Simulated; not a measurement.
Consider Al₄Ga₄CuN₈ (cell charge +1, with a compensating background) (cell with a defect).

The calculation's input:

```
crystal:
  lattice:
    - [1.5861104024, -2.7472238034, 5.1427755738]
    - [1.5861104024, -2.7472238034, -5.1427755738]
    - [3.1722208049, 5.4944476068, 0.0]
  atoms:
    - { symbol: Al, position: [0.9996476936, 0.0003523064, 0.5] }
    - { symbol: Al, position: [0.4996476936, 0.5003523064, 0.5] }
    - { symbol: Al, position: [0.9996476936, 0.0003523064, 0.0] }
    - { symbol: Al, position: [0.4996476936, 0.5003523064, 0.0] }
    - { symbol: Ga, position: [0.9153021889, 0.4180311444, 0.3333333333] }
    - { symbol: Ga, position: [0.4153021889, 0.9180311444, 0.3333333333] }
    - { symbol: Ga, position: [0.9153021889, 0.4180311444, 0.8333333333] }
    - { symbol: Ga, position: [0.4153021889, 0.9180311444, 0.8333333333] }
    - { symbol: "N", position: [0.7224983818, 0.6108349515, 0.3333333333] }
    - { symbol: "N", position: [0.2224983818, 0.1108349515, 0.3333333333] }
    - { symbol: "N", position: [0.7224983818, 0.6108349515, 0.8333333333] }
    - { symbol: "N", position: [0.2224983818, 0.1108349515, 0.8333333333] }
    - { symbol: "N", position: [0.814085074, 0.185914926, 0.5] }
    - { symbol: "N", position: [0.314085074, 0.685914926, 0.5] }
    - { symbol: "N", position: [0.814085074, 0.185914926, 0.0] }
    - { symbol: "N", position: [0.314085074, 0.685914926, 0.0] }
    - { symbol: Cu, position: [0.9866468928, 0.694772249, 0.1230469887] }
total_charge: 1
basis:
  ecutwfc: 420
  xc_grid: 2
kpoints:
  mp_grid: { grid: [2, 2, 2], shift: [0.5, 0.5, 0.5] }
hamiltonian:
  xc: pbe
scf:
  occupations: { method: gaussian, width: 0.02 }
output:
  forces: true
  stress: false
  eigenvalues: true
  write_density: true
  write_potential: true
  elf: true
  volumetric_format: npy
relax:
  adjacent_minimum: "off"
  f_tol: 0.02
  max_steps: 60
```

Run with:

```sh
dft run input.yaml --threads 4 --pin off --max-ram 8192MiB --backend cpu --events-out ev --progress --plain --runs-dir out
```

The fields are those of the relaxed geometry.

Computed without spin polarisation.

These are results of DFT PBE, scalar-relativistic, plane waves, PAW, not measurements.

Question: What can the converged valence pseudo-density and electron localisation function tell about the bonding?

Answer: Al–N (1.86 Å): ρ at the midpoint is about 0.73 e/Å³; the ELF peaks at about 0.90 between the atoms.
Al–N (1.90 Å): the density is about 0.68 e/Å³ at the midpoint; the ELF peaks at about 0.90 between the atoms (a polar covalent bond).

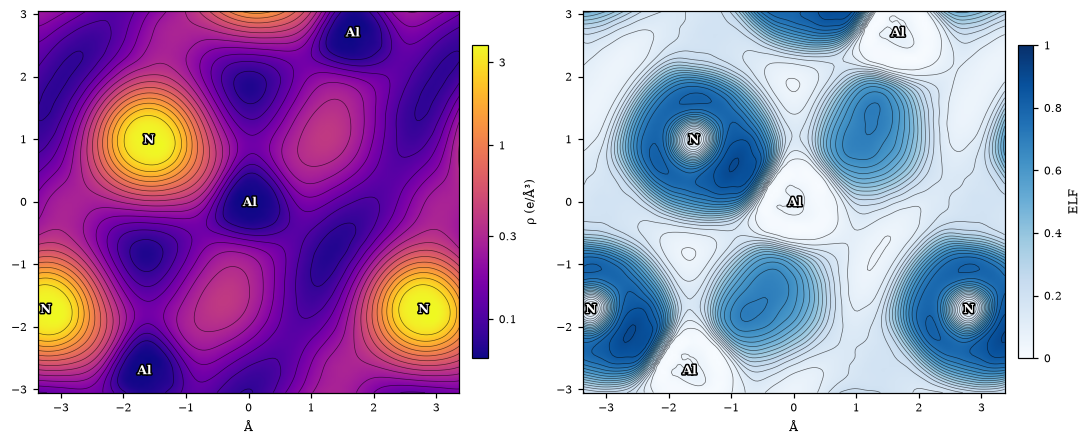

Computed valence pseudo-density and electron localisation function on the (001) plane of the calculation cell, in this order. 

The density is the valence pseudo-density of a PAW calculation; it isn't the true density close to the nuclei.

A run of the PBE relaxation behind this (17 atoms in its input) took 14 s on 4 threads of Arm Neoverse V2, with a peak memory of 0.61 GiB. The host was shared, and the program was a development build.
